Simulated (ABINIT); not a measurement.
# Y2C (R-3m) in ABINIT: equation of state

How stiff is Y2C in PBE, and what volume does it want? The cell is scaled to several volumes.

Program: ABINIT 10.8.3 (patched build). These are calculated values, not measurements. Logs are shortened: lines on timing, memory, paths and dates and some standing lists are left out, and cuts for length are marked. The log counts tension as positive stress, the text compression.

**1. The structure**

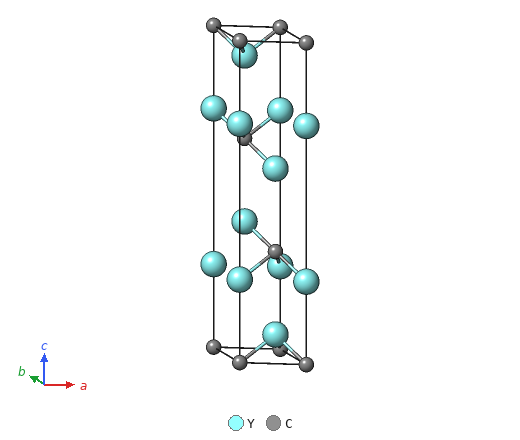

The structure, seen slightly off an axis (yttrium teal, carbon grey).

**2. Equation of state, PBE**

Contents of run.abi:

```
# Datasets: one volume each
ndtset 7
getwfk -1
scalecart1 3*0.9795861087
scalecart2 3*0.9864848297
scalecart3 3*0.9932883884
scalecart4 3*1.0000000000
scalecart5 3*1.0066227096
scalecart6 3*1.0131594038
scalecart7 3*1.0196128224

# Pseudopotentials
pp_dirpath "./"
pseudos "Y.GGA_PBE-JTH.xml, C.GGA_PBE-JTH.xml"

# Structure
acell 6.3431807092 6.3431807092 6.3431807092 Angstrom
rprim
     0.2857265279     0.1649642878     0.9440058978
    -0.2857265279     0.1649642878     0.9440058978
     0.0000000000    -0.3299285756     0.9440058978
ntypat 2
znucl 39 6
natom 3
typat 1 1 2
xred
     0.7420700000     0.7420700000     0.7420700000
     0.2579300000     0.2579300000     0.2579300000
     0.0000000000     0.0000000000     0.0000000000

# Plane-wave basis
ecut 19.0
pawecutdg 38.0

# k points
kptopt 1
ngkpt 9 9 9
nshiftk 1
shiftk 0.0 0.0 0.0

# Exchange and correlation
ixc 11

# Bands and occupations
nband 17
occopt 3
tsmear 0.05 eV

# SCF cycle
nstep 100
tolvrs 1.0e-9

# Output
iomode 3
prtwf 1
prtden 0
prteig 0
prtebands 0
```

Potentials or basis: JTH PAW PBE v2.0.

Launch:

```
$ abinit run.abi > log 2>&1
```

run.abo:

```text
.Version 10.8.3 of ABINIT
 DATASET    1 : space group R-3 m (#166); Bravais hR (rhombohedral)
================================================================================
 Values of the parameters that define the memory need for DATASET  1.
     intxc =       0    ionmov =       0      iscf =      17    lmnmax =      18
     lnmax =       6     mgfft =      48  mpssoang =       3    mqgrid =    3001
     natom =       3  nloc_mem =       2    nspden =       1   nspinor =       1
    nsppol =       1      nsym =      12    n1xccc =       1    ntypat =       2
    occopt =       3   xclevel =       2
       mpw =        1744          nfft =      110592          nkpt =          85
 PAW method is used; the additional fine FFT grid is defined by:
   mgfftf=        72    nfftf =    373248
================================================================================
================================================================================
[... 71 lines left out ...]
 DATASET    7 : space group R-3 m (#166); Bravais hR (rhombohedral)
================================================================================
 Values of the parameters that define the memory need for DATASET  7.
     intxc =       0    ionmov =       0      iscf =      17    lmnmax =      18
     lnmax =       6     mgfft =      48  mpssoang =       3    mqgrid =    3001
     natom =       3  nloc_mem =       2    nspden =       1   nspinor =       1
    nsppol =       1      nsym =      12    n1xccc =       1    ntypat =       2
    occopt =       3   xclevel =       2
       mpw =        1941          nfft =      110592          nkpt =          85
 PAW method is used; the additional fine FFT grid is defined by:
   mgfftf=        72    nfftf =    373248
================================================================================
================================================================================

--------------------------------------------------------------------------------
------------- Echo of variables that govern the present computation ------------
--------------------------------------------------------------------------------
 -outvars: echo values of preprocessed input variables --------
            acell      1.1986874308E+01  1.1986874308E+01  1.1986874308E+01 Bohr
              amu      8.89058500E+01  1.20110000E+01
             ecut      1.90000000E+01 Hartree
           getwfk          -1
                       outvar_i_n : Printing only first  50 k-points.
              ixc          11
           jdtset        1    2    3    4    5    6    7
                       outvar_i_n : Printing only first  50 k-points.
         kptrlatt        9    0    0      0    9    0      0    0    9
          kptrlen1     6.03909189E+01
          kptrlen2     6.08162211E+01
          kptrlen3     6.12356566E+01
          kptrlen4     6.16494236E+01
          kptrlen5     6.20577098E+01
          kptrlen6     6.24606932E+01
          kptrlen7     6.28585428E+01
            natom           3
[... 135 lines left out ...]
         ecut(hartree)=     38.000   => boxcut(ratio)=   2.20973

 getcut : COMMENT -
  Note that boxcut > 2.2 ; recall that boxcut=Gcut(box)/Gcut(sphere) = 2
  is sufficient for exact treatment of convolution.
  Such a large boxcut is a waste : you could raise ecut
  e.g. ecut=   46.387444 Hartrees makes boxcut=2

--- Pseudopotential description ------------------------------------------------
- pspini: atom type   1  psp file is ./Y.GGA_PBE-JTH.xml
 Pseudopotential format is: paw10
 basis_size (lnmax)=  6 (lmn_size= 18), orbitals=   0   0   1   1   2   2
 Spheres core radius: rc_sph= 2.22006614
 Shapefunction is BESSEL type: shapef(r,l)=aa(1,l)*jl(q(1,l)*r)+aa(2,l)*jl(q(2,l)*r)
 Radius for shape functions =  1.86063522
 Compensation charge density is not taken into account in XC energy/potential

- pspini: atom type   2  psp file is ./C.GGA_PBE-JTH.xml
 Pseudopotential format is: paw10
 basis_size (lnmax)=  4 (lmn_size=  8), orbitals=   0   0   1   1
 Spheres core radius: rc_sph= 1.50736703
 Shapefunction is SIN type: shapef(r)=[sin(pi*r/rshp)/(pi*r/rshp)]**2
 Radius for shape functions =  1.30052589
 Compensation charge density is not taken into account in XC energy/potential

   8.98055631E+02                                ecore*ucvol(ha*bohr**3)
--------------------------------------------------------------------------------

[... 1313 lines left out ...]
-Cartesian components of stress tensor (GPa)         [Pressure= -4.5299E+00 GPa]
- sigma(1 1)=  4.96039014E+00  sigma(3 2)=  0.00000000E+00
- sigma(2 2)=  4.96039013E+00  sigma(3 1)=  0.00000000E+00
- sigma(3 3)=  3.66888633E+00  sigma(2 1)=  0.00000000E+00

== END DATASET(S) ==============================================================
================================================================================

 -outvars: echo values of variables after computation  --------
            acell      1.1986874308E+01  1.1986874308E+01  1.1986874308E+01 Bohr
           etotal1    -8.3202825596E+01
           etotal2    -8.3204193702E+01
           etotal3    -8.3204962929E+01
           etotal4    -8.3205178957E+01
           etotal5    -8.3204884899E+01
           etotal6    -8.3204121808E+01
           etotal7    -8.3202935324E+01
            fcart1    -1.1676168648E-18  2.3626522595E-19  2.3969642426E-03
                       1.1676168648E-18  1.6175874853E-19 -2.3969642426E-03
                      -0.0000000000E+00 -3.9802397448E-19  1.4456028966E-19
            fcart2     8.4856764710E-20 -7.7038041435E-21 -8.8238770279E-04
                      -8.4856764710E-20  7.7038041435E-21  8.8238770279E-04
                      -0.0000000000E+00 -0.0000000000E+00 -0.0000000000E+00
            fcart3     1.7345863883E-19  9.0500055814E-20 -3.9586495621E-03
                      -1.0408203768E-18  4.8774110285E-19  3.9586495621E-03
                       8.6736173799E-19 -5.7824115866E-19 -2.8912057933E-19
            fcart4    -2.7529121223E-18 -2.2830700808E-18 -6.8153969824E-03
[... 52 lines left out ...]
           xangst3    -7.5273543210E-18  1.0214206729E-16  1.3241076037E+01
                       7.5273543210E-18  1.3075271287E-16  4.6023565731E+00
                       0.0000000000E+00  0.0000000000E+00  0.0000000000E+00
           xangst4    -2.8959406651E-17  4.3713879675E-17  1.3330545481E+01
                       3.9923373221E-18 -4.6368674505E-17  4.6334545202E+00
                       0.0000000000E+00  0.0000000000E+00  0.0000000000E+00
           xangst5     8.3015890604E-17  1.5899541493E-17  1.3418829812E+01
                       8.1853731170E-18 -1.7015568990E-17  4.6641405440E+00
                       0.0000000000E+00  0.0000000000E+00  0.0000000000E+00
           xangst6    -1.2715700996E-17 -8.6123275265E-18  1.3505967512E+01
                      -1.8419786687E-17  8.2095731188E-18  4.6944280192E+00
                       0.0000000000E+00  0.0000000000E+00  0.0000000000E+00
           xangst7     1.0612197237E-16  1.0964144506E-16  1.3591995102E+01
                       1.1378972279E-17  9.7616870593E-18  4.7243296408E+00
                       0.0000000000E+00  0.0000000000E+00  0.0000000000E+00
             xred      7.4207000000E-01  7.4207000000E-01  7.4207000000E-01
                       2.5793000000E-01  2.5793000000E-01  2.5793000000E-01
                       0.0000000000E+00  0.0000000000E+00  0.0000000000E+00
 Calculation completed.
```

Run time: 18 min. Hardware: 1 thread of Arm Neoverse V1, shared host; peak memory 0.33 GiB.

What came out:

* Equilibrium volume: 22.67 Å³/atom
* Bulk modulus at fixed shape and positions: 82 GPa
* Pressure derivative of the bulk modulus: 3.2

Energy against volume, from the lowest point:
```csv
volume (Å³/atom),energy (meV/atom)
21.350,21.35
21.804,8.94
22.258,1.96
22.713,0.00
23.167,2.67
23.621,9.59
24.075,20.35
```

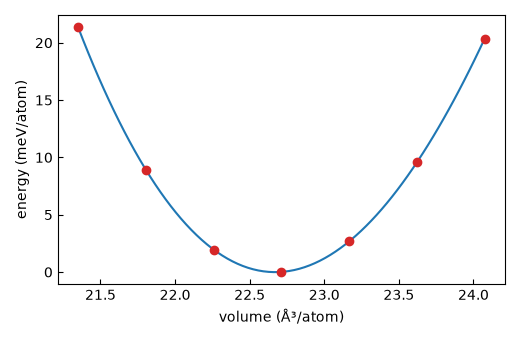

Energy against volume with the fitted curve.

Caveat: pressures at fixed basis lie under the slope of the energies; the cell was scaled at fixed shape and fractional positions, which overstates the stiffness of a crystal with free parameters, most of all of layers and chains.
